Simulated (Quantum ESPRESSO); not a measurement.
# Density-of-states run, with input and output: PtS₂ (part 1 of 2)

The run: density-of-states run of PtS₂ (P-3m1, 3 atoms in the cell). Method and program: Kohn-Sham DFT of a periodic cell, PBE with XDM, JTH 2.0 PBE, spin-polarised (Quantum ESPRESSO 7.5).

The structure derives from an entry of the Crystallography Open Database.

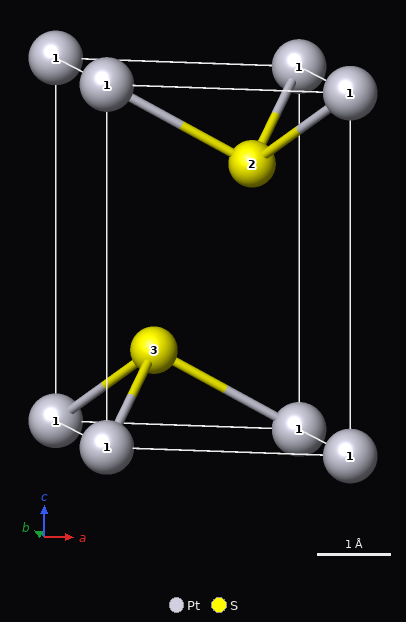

*The input geometry (ball-and-stick view of the cell of the calculation, seen slightly off an axis; atoms are numbered from 1 in the order of the input). An atom can appear more than once, as a periodic image.*

Key numbers:

- outcome: converged
- space group (tolerance 0.01 Å): P-3m1 (164)
- electrons treated: 22
- free energy: −11973.3575 eV
- Fermi energy: 10.017 eV
- gap on the k-point mesh: 1.01 eV
- net moment of the cell: 0.00 μB
- integrated absolute moment: 0.00 μB
- pressure: 8.81 GPa
- largest force (length of the vector): 1.356 eV/Å
- hardware: 1 thread of AMD EPYC (Zen 3), 24 GiB of memory available, shared host
- wall time: 3.3 min
- peak memory: 0.18 GiB

Notes on the run: negative rho. Spin–orbit coupling is left out, which matters for Pt. The cell is under a pressure of 8.8 GPa at this level, so it is not at its volume of zero pressure.

Input file:
```
&CONTROL
  calculation = 'scf'
  prefix = 'pwscf'
  outdir = './tmp'
  pseudo_dir = './pseudo'
  tprnfor = .true.
  tstress = .true.
  disk_io = 'low'
/
&SYSTEM
  ibrav = 0
  nat = 3
  ntyp = 2
  ecutwfc = 36
  ecutrho = 216
  nbnd = 21
  occupations = 'smearing'
  smearing = 'gaussian'
  degauss = 0.01469973
  nspin = 2
  starting_magnetization(1) = 0.05
  starting_magnetization(2) = 0
  vdw_corr = 'xdm'
/
&ELECTRONS
  conv_thr = 6d-10
  electron_maxstep = 120
  mixing_beta = 0.3
/
ATOMIC_SPECIES
Pt   195.0840 Pt.GGA_PBE-JTH.UPF
S     32.0600 S.GGA_PBE-JTH.UPF
CELL_PARAMETERS angstrom
   3.5432000000    0.0000000000    0.0000000000
  -1.7716000000    3.0685012107    0.0000000000
   0.0000000000    0.0000000000    5.0388000000
ATOMIC_POSITIONS crystal
Pt     0.0000000000    0.0000000000    0.0000000000
S      0.6666666667    0.3333333333    0.7730000000
S      0.3333333333    0.6666666667    0.2270000000
K_POINTS automatic
9 9 5 0 0 0
```

File pp_density.in:
```
&INPUTPP
  prefix = 'pwscf'
  outdir = './tmp'
  filplot = 'density.dat'
  plot_num = 0
/
&PLOT
  nfile = 1
  filepp(1) = 'density.dat'
  iflag = 3
  output_format = 6
  fileout = 'density.cube'
/
```

File pp_potential.in:
```
&INPUTPP
  prefix = 'pwscf'
  outdir = './tmp'
  filplot = 'potential.dat'
  plot_num = 11
/
&PLOT
  nfile = 1
  filepp(1) = 'potential.dat'
  iflag = 3
  output_format = 6
  fileout = 'potential.cube'
/
```

File pp_spin.in:
```
&INPUTPP
  prefix = 'pwscf'
  outdir = './tmp'
  filplot = 'spin.dat'
  plot_num = 6
/
&PLOT
  nfile = 1
  filepp(1) = 'spin.dat'
  iflag = 3
  output_format = 6
  fileout = 'spin.cube'
/
```

File nscf.in:
```
&CONTROL
  calculation = 'nscf'
  prefix = 'pwscf'
  outdir = './tmp'
  pseudo_dir = './pseudo'
  disk_io = 'low'
/
&SYSTEM
  ibrav = 0
  nat = 3
  ntyp = 2
  ecutwfc = 36
  ecutrho = 216
  nbnd = 21
  occupations = 'tetrahedra_opt'
  nspin = 2
  starting_magnetization(1) = 0.05
  starting_magnetization(2) = 0
  vdw_corr = 'xdm'
/
&ELECTRONS
  conv_thr = 1d-08
  electron_maxstep = 120
  mixing_beta = 0.3
/
ATOMIC_SPECIES
Pt   195.0840 Pt.GGA_PBE-JTH.UPF
S     32.0600 S.GGA_PBE-JTH.UPF
CELL_PARAMETERS angstrom
   3.5432000000    0.0000000000    0.0000000000
  -1.7716000000    3.0685012107    0.0000000000
   0.0000000000    0.0000000000    5.0388000000
ATOMIC_POSITIONS crystal
Pt     0.0000000000    0.0000000000    0.0000000000
S      0.6666666667    0.3333333333    0.7730000000
S      0.3333333333    0.6666666667    0.2270000000
K_POINTS automatic
14 14 8 0 0 0
```

File dos.in:
```
&DOS
  prefix = 'pwscf'
  outdir = './tmp'
  fildos = 'dos.dat'
  Emin = -5
  Emax = 20
  DeltaE = 0.05
/
```

Run as:
```bash
OMP_NUM_THREADS=1 pw.x -in pw.in > pw.out
OMP_NUM_THREADS=1 pp.x -in pp_density.in > pp_density.out
OMP_NUM_THREADS=1 pp.x -in pp_potential.in > pp_potential.out
OMP_NUM_THREADS=1 pp.x -in pp_spin.in > pp_spin.out
OMP_NUM_THREADS=1 pw.x -in nscf.in > nscf.out
OMP_NUM_THREADS=1 dos.x -in dos.in > dos.out
```

Log:
```
This program is part of the open-source Quantum ESPRESSO suite
     for quantum simulation of materials; please cite
         "P. Giannozzi et al., J. Phys.:Condens. Matter 21 395502 (2009);
         "P. Giannozzi et al., J. Phys.:Condens. Matter 29 465901 (2017);
         "P. Giannozzi et al., J. Chem. Phys. 152 154105 (2020);
          URL
     in publications or presentations arising from this work. More details at

     file Pt.GGA_PBE-JTH.UPF: wavefunction(s)  6S 0S 6P 0P 5D 0D renormalized
     file S.GGA_PBE-JTH.UPF: wavefunction(s)  3S 0S 3P 0P renormalized
     Message from routine setup:
     using ibrav=0 with symmetry is DISCOURAGED, use correct ibrav instead

     G-vector sticks info
     --------------------
     sticks:   dense  smooth     PW     G-vecs:    dense   smooth      PW
     Sum         673     439    139                19809    10807    1863

     Using Slab Decomposition

     bravais-lattice index     =            0
     lattice parameter (alat)  =       6.6957  a.u.
     unit-cell volume          =     369.6968 (a.u.)^3
     number of atoms/cell      =            3
     number of atomic types    =            2
     number of electrons       =        22.00
     number of Kohn-Sham states=           21
     kinetic-energy cutoff     =      36.0000  Ry
     charge density cutoff     =     216.0000  Ry
     scf convergence threshold =      6.0E-10
     mixing beta               =       0.3000
     number of iterations used =            8  plain     mixing
     Exchange-correlation= SLA PW PBX PBC
                           (   1   4   3   4   0   0   0)

     celldm(1)=   6.695678  celldm(2)=   0.000000  celldm(3)=   0.000000
     celldm(4)=   0.000000  celldm(5)=   0.000000  celldm(6)=   0.000000

     crystal axes: (cart. coord. in units of alat)
               a(1) = (   1.000000   0.000000   0.000000 )
               a(2) = (  -0.500000   0.866025   0.000000 )
               a(3) = (   0.000000   0.000000   1.422104 )

     reciprocal axes: (cart. coord. in units 2 pi/alat)
               b(1) = (  1.000000  0.577350 -0.000000 )
               b(2) = (  0.000000  1.154701  0.000000 )
               b(3) = (  0.000000 -0.000000  0.703183 )

     PseudoPot. # 1 for Pt read from file:
     Pt.GGA_PBE-JTH.UPF
     Pseudo is Projector augmented-wave + core cor, Zval = 10.0
     Generated using ATOMPAW code
     Shape of augmentation charge: SINC**2
     Using radial grid of 1126 points,  6 beta functions with:
                l(1) =   0
                l(2) =   0
                l(3) =   1
                l(4) =   1
                l(5) =   2
                l(6) =   2
     Q(r) pseudized with 0 coefficients

     PseudoPot. # 2 for S  read from file:
     S.GGA_PBE-JTH.UPF
     Pseudo is Projector augmented-wave + core cor, Zval =  6.0
     Generated using ATOMPAW code
     Shape of augmentation charge: SINC**2
     Using radial grid of  999 points,  4 beta functions with:
                l(1) =   0
                l(2) =   0
                l(3) =   1
                l(4) =   1
     Q(r) pseudized with 0 coefficients

     atomic species   valence    mass     pseudopotential
     Pt               10.00   195.08400     Pt( 1.00)
     S                 6.00    32.06000     S ( 1.00)

     Starting magnetic structure
     atomic species   magnetization
     Pt              0.050
     S               0.000

     12 Sym. Ops., with inversion, found

   Cartesian axes

     site n.     atom                  positions (alat units)
         1        Pt     tau(   1) = (   0.0000000   0.0000000   0.0000000  )
         2        S      tau(   2) = (   0.5000000   0.2886751   1.0992866  )
         3        S      tau(   3) = (  -0.0000000   0.5773503   0.3228177  )

     number of k points=    50  Gaussian smearing, width (Ry)=  0.0147
                       cart. coord. in units 2pi/alat
        k(    1) = (   0.0000000   0.0000000   0.0000000), wk =   0.0024691
        k(    2) = (   0.0000000   0.0000000   0.1406367), wk =   0.0049383
        k(    3) = (   0.0000000   0.0000000   0.2812733), wk =   0.0049383
        k(    4) = (   0.0000000   0.1283001   0.0000000), wk =   0.0148148
        k(    5) = (   0.0000000   0.1283001   0.1406367), wk =   0.0148148
        k(    6) = (   0.0000000   0.1283001   0.2812733), wk =   0.0148148
        k(    7) = (   0.0000000   0.2566001   0.0000000), wk =   0.0148148
        k(    8) = (   0.0000000   0.2566001   0.1406367), wk =   0.0148148
        k(    9) = (   0.0000000   0.2566001   0.2812733), wk =   0.0148148
        k(   10) = (   0.0000000   0.3849002   0.0000000), wk =   0.0148148
        k(   11) = (   0.0000000   0.3849002   0.1406367), wk =   0.0148148
        k(   12) = (   0.0000000   0.3849002   0.2812733), wk =   0.0148148
        k(   13) = (   0.0000000   0.5132002   0.0000000), wk =   0.0148148
        k(   14) = (   0.0000000   0.5132002   0.1406367), wk =   0.0148148
        k(   15) = (   0.0000000   0.5132002   0.2812733), wk =   0.0148148
        k(   16) = (   0.1111111   0.1924501   0.0000000), wk =   0.0148148
        k(   17) = (   0.1111111   0.1924501   0.1406367), wk =   0.0296296
        k(   18) = (   0.1111111   0.1924501   0.2812733), wk =   0.0296296
        k(   19) = (   0.1111111   0.3207501   0.0000000), wk =   0.0296296
        k(   20) = (   0.1111111   0.3207501   0.1406367), wk =   0.0296296
        k(   21) = (   0.1111111   0.3207501   0.2812733), wk =   0.0296296
        k(   22) = (   0.1111111   0.4490502   0.0000000), wk =   0.0296296
        k(   23) = (   0.1111111   0.4490502   0.1406367), wk =   0.0296296
        k(   24) = (   0.1111111   0.4490502   0.2812733), wk =   0.0296296
        k(   25) = (   0.1111111   0.5773503   0.0000000), wk =   0.0148148
        k(   26) = (   0.1111111   0.5773503   0.1406367), wk =   0.0296296
        k(   27) = (   0.1111111   0.5773503   0.2812733), wk =   0.0296296
        k(   28) = (   0.2222222   0.3849002   0.0000000), wk =   0.0148148
        k(   29) = (   0.2222222   0.3849002   0.1406367), wk =   0.0296296
        k(   30) = (   0.2222222   0.3849002   0.2812733), wk =   0.0296296
        k(   31) = (   0.2222222   0.5132002   0.0000000), wk =   0.0296296
        k(   32) = (   0.2222222   0.5132002   0.1406367), wk =   0.0296296
        k(   33) = (   0.2222222   0.5132002   0.2812733), wk =   0.0296296
        k(   34) = (   0.3333333   0.5773503   0.0000000), wk =   0.0049383
        k(   35) = (   0.3333333   0.5773503   0.1406367), wk =   0.0098765
        k(   36) = (   0.3333333   0.5773503   0.2812733), wk =   0.0098765
        k(   37) = (   0.0000000   0.1283001  -0.1406367), wk =   0.0148148
        k(   38) = (   0.0000000   0.1283001  -0.2812733), wk =   0.0148148
        k(   39) = (   0.0000000   0.2566001  -0.1406367), wk =   0.0148148
        k(   40) = (   0.0000000   0.2566001  -0.2812733), wk =   0.0148148
        k(   41) = (   0.0000000   0.3849002  -0.1406367), wk =   0.0148148
        k(   42) = (   0.0000000   0.3849002  -0.2812733), wk =   0.0148148
        k(   43) = (   0.0000000   0.5132002  -0.1406367), wk =   0.0148148
        k(   44) = (   0.0000000   0.5132002  -0.2812733), wk =   0.0148148
        k(   45) = (  -0.1111111   0.3207501  -0.1406367), wk =   0.0296296
        k(   46) = (  -0.1111111   0.3207501  -0.2812733), wk =   0.0296296
        k(   47) = (  -0.1111111   0.4490502  -0.1406367), wk =   0.0296296
        k(   48) = (  -0.1111111   0.4490502  -0.2812733), wk =   0.0296296
        k(   49) = (  -0.2222222   0.5132002  -0.1406367), wk =   0.0296296
        k(   50) = (  -0.2222222   0.5132002  -0.2812733), wk =   0.0296296

     Dense  grid:    19809 G-vectors     FFT dimensions: (  32,  32,  45)

     Smooth grid:    10807 G-vectors     FFT dimensions: (  25,  25,  40)

     Check: negative core charge=   -0.000004
     Generating pointlists ...
     new r_m :   0.2729 (alat units)  1.8270 (a.u.) for type    1
     new r_m :   0.2729 (alat units)  1.8270 (a.u.) for type    2

     Initial potential from superposition of free atoms

     starting charge      21.9998, renormalised to      22.0000

     negative rho (up, down):  5.409E-02 5.430E-02
     Starting wfcs are   34 randomized atomic wfcs

     Self-consistent Calculation

     iteration #  1     ecut=    36.00 Ry     beta= 0.30
     Davidson diagonalization with overlap
     ethr =  1.00E-02,  avg # of iterations =  5.8

     negative rho (up, down):  5.659E-02 5.683E-02

     total energy              =    -879.81889904 Ry
     estimated scf accuracy    <       0.43914780 Ry

     total magnetization       =     0.00 Bohr mag/cell
     absolute magnetization    =     0.07 Bohr mag/cell

     iteration #  2     ecut=    36.00 Ry     beta= 0.30
     Davidson diagonalization with overlap
     ethr =  2.00E-03,  avg # of iterations =  1.6

     negative rho (up, down):  5.714E-02 5.739E-02

     total energy              =    -879.93395813 Ry
     estimated scf accuracy    <       0.04883889 Ry

     total magnetization       =     0.00 Bohr mag/cell
     absolute magnetization    =     0.07 Bohr mag/cell

     iteration #  3     ecut=    36.00 Ry     beta= 0.30
     Davidson diagonalization with overlap
     ethr =  2.22E-04,  avg # of iterations =  4.9

     negative rho (up, down):  5.858E-02 5.883E-02

     total energy              =    -879.95065236 Ry
     estimated scf accuracy    <       0.00990529 Ry

     total magnetization       =     0.00 Bohr mag/cell
     absolute magnetization    =     0.06 Bohr mag/cell

     iteration #  4     ecut=    36.00 Ry     beta= 0.30
     Davidson diagonalization with overlap
     ethr =  4.50E-05,  avg # of iterations =  4.6

     negative rho (up, down):  5.896E-02 5.916E-02

     total energy              =    -879.95208478 Ry
     estimated scf accuracy    <       0.00119311 Ry

     total magnetization       =     0.00 Bohr mag/cell
     absolute magnetization    =     0.03 Bohr mag/cell

     iteration #  5     ecut=    36.00 Ry     beta= 0.30
     Davidson diagonalization with overlap
     ethr =  5.42E-06,  avg # of iterations =  5.4

     negative rho (up, down):  5.914E-02 5.931E-02

     total energy              =    -879.95231585 Ry
     estimated scf accuracy    <       0.00014795 Ry

     total magnetization       =     0.00 Bohr mag/cell
     absolute magnetization    =     0.02 Bohr mag/cell

     iteration #  6     ecut=    36.00 Ry     beta= 0.30
     Davidson diagonalization with overlap
     ethr =  6.73E-07,  avg # of iterations =  3.3

     negative rho (up, down):  5.915E-02 5.924E-02

     total energy              =    -879.95235277 Ry
     estimated scf accuracy    <       0.00001590 Ry

     total magnetization       =    -0.00 Bohr mag/cell
     absolute magnetization    =     0.01 Bohr mag/cell

     iteration #  7     ecut=    36.00 Ry     beta= 0.30
     Davidson diagonalization with overlap
     ethr =  7.23E-08,  avg # of iterations =  3.9

     negative rho (up, down):  5.915E-02 5.921E-02

     total energy              =    -879.95236149 Ry
     estimated scf accuracy    <       0.00000113 Ry
```
